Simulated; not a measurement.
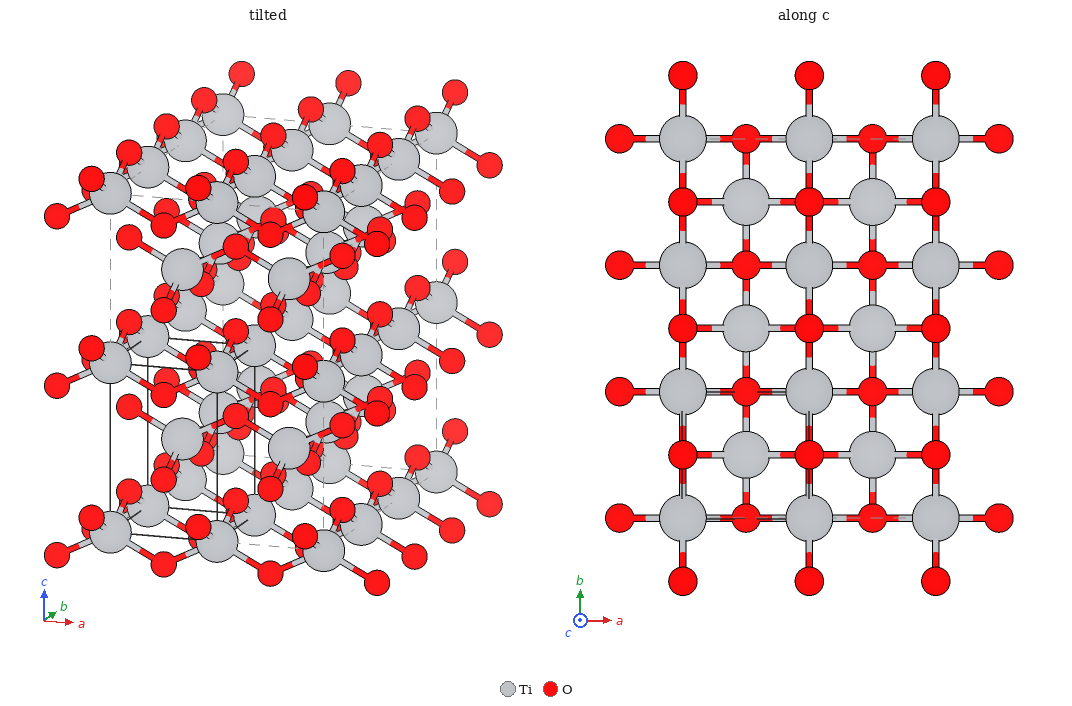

Ball-and-stick representation of a periodic structure, projected slightly off an axis and along the c axis. The conventional unit cell (solid box) is repeated to 2×3×2 cells. Some neighbours outside the box are added.

TiO2, space group P4_2/nmc (No. 137), a = 3.37 Å, b = 3.37 Å, c = 5.21 Å, α = 90.00°, β = 90.00°, γ = 90.00°.

Computational set-up: DFT r2SCAN, scalar-relativistic, plane waves, PAW, a basis cut at 500 eV, an 8×8×6 k-point grid, Gaussian smearing of 0.02 eV, no spin polarisation.

Predict the gap.

Answer. A semiconductor at this level, with a gap of 2.94 eV on the k-mesh (the true edges may lie between mesh points, so the gap can be somewhat smaller).

Origin of the cell: a structure listed in the Materials Project, with elements exchanged, so it need not be a known form of the compound. The structure drawn was relaxed with the program, DFT r2SCAN, scalar-relativistic, plane waves, PAW.

Time and hardware: a run of the r2SCAN cell relaxation behind this (6 atoms in its input) needed 13 s (wall time) on one thread of Intel Xeon 6975P-C (Granite Rapids), with a peak memory of 0.56 GiB. The host was shared, so the time is rough. The program was a development build.
